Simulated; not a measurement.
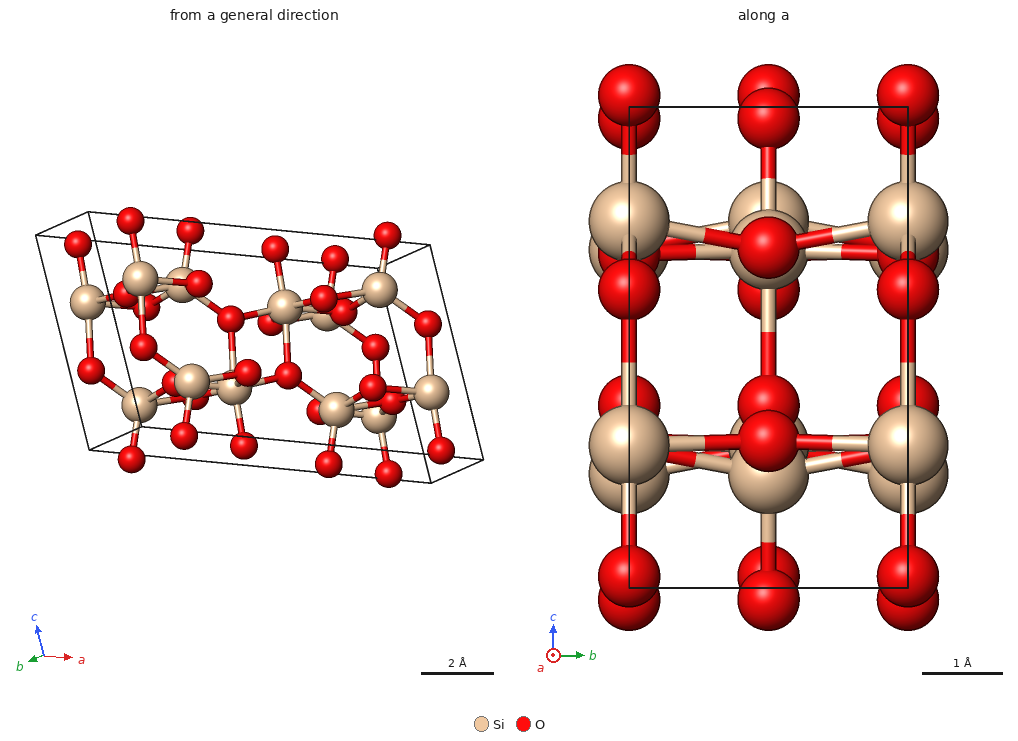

Crystal structure, ball-and-stick style, seen from a general direction and along the a axis. The frame is the conventional unit cell; atoms at its boundary are shown with their periodic copies.

Determine the stoichiometry.

Answer. SiO$_{2}$. The cell holds 8 Si, 16 O, counting shared atoms by their share.

Which crystal system and lattice type is this?

Answer. Base-centred monoclinic.

Describe the connectivity.

Answer. The bonds build a three-dimensional framework.

The structure comes from a structure listed in the Materials Project, with elements exchanged, so it need not be a known form of the compound. Relaxation method: unnamed code, DFT PBE, scalar-relativistic, plane waves, PAW.

Time and hardware: the PBE cell relaxation behind this (12 atoms in its input) took 2 min of wall time on 2 threads (processor not recorded). The program was a development build.
